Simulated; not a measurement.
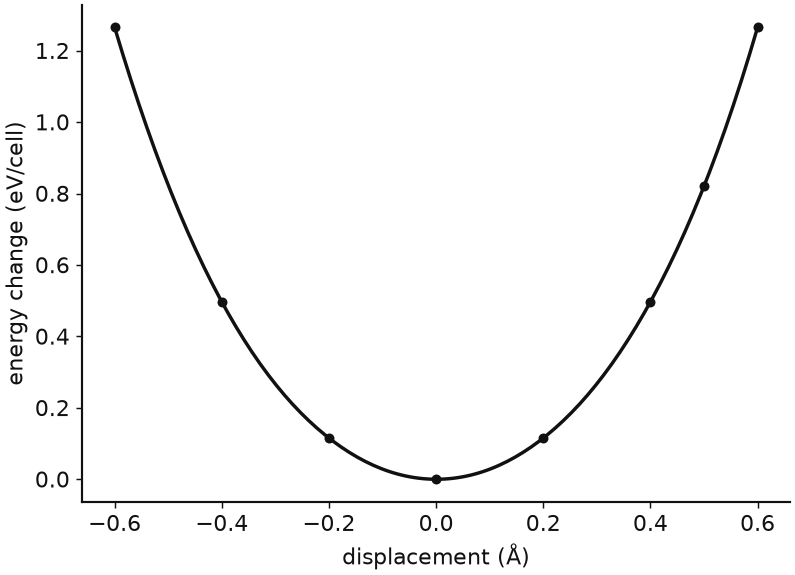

The figure shows the energy change against displacement for Al, space group P6_3/mmc (No. 194).

Structure:
```
CELL_PARAMETERS angstrom
1.40404 -2.43187 -4.68908
1.40404 -2.43187 4.68908
-5.61617 0.00000 0.00000
ATOMIC_POSITIONS crystal
Al 0.95833 0.70833 0.16667
Al 0.45833 0.20833 0.16667
Al 0.95833 0.70833 0.66667
Al 0.45833 0.20833 0.66667
Al 0.04167 0.29167 0.33333
Al 0.54167 0.79167 0.33333
Al 0.04167 0.29167 0.83333
Al 0.54167 0.79167 0.83333
```

How it was computed, with an electronic-structure code: one atom of a crystal moved along a line, all else fixed, by plane-wave density functional theory with PAW datasets, free energies less that of the undisturbed cell, pressure positive in compression; scalar-relativistic. Level: r2SCAN, no spin polarisation.

wave cutoff 500 eV; k mesh 14×14×14; occupations Gaussian; smearing width 0.15 eV; k shift (0, 0, 0) (mesh steps); start relaxed; moved atom 1; direction (−0.5, 0.866, 0) (Cartesian unit vector).

The points at displacement −0.4, 0.2 and 0.6 follow from computed ones by symmetry.

From this curve and the settings, what does the calculation give for the force along the direction (sum over moved atoms) and pressure at the same points?

The force along the direction (sum over moved atoms) falls from 5.2 eV/Å at displacement −0.6 Å to −5.2 eV/Å at 0.6 Å, and changes sign near 0.0 Å. The pressure goes from 4.476 GPa at displacement −0.6 Å to 4.476 GPa at 0.6 Å, not monotonically, with a low of 0.058 GPa at 0.0 Å.

```csv
displacement (Å),force along the direction (sum over moved atoms) (eV/Å),pressure (GPa)
-0.6,5.2,4.476
-0.4,2.7,1.943
-0.2,1.2,0.517
0.0,0.0,0.058
0.2,-1.2,0.517
0.4,-2.7,1.943
0.5,-3.8,3.059
0.6,-5.2,4.476
```

Timing: 5 of the runs behind this (r2SCAN single point; inputs of 8 atoms) took 2.6 to 5 min of wall time each (median 4.1 min), on 1 to 2 threads of Intel Xeon at 2.5 GHz (Skylake/Cascade Lake) or Intel Xeon at 2.7 GHz. Launch command of the longest: `dft run input.yaml --threads 1 --pin off --max-ram 2560MiB --backend cpu --events-out ev --progress --plain --runs-dir out`. The hosts were shared, and the program was a development build.
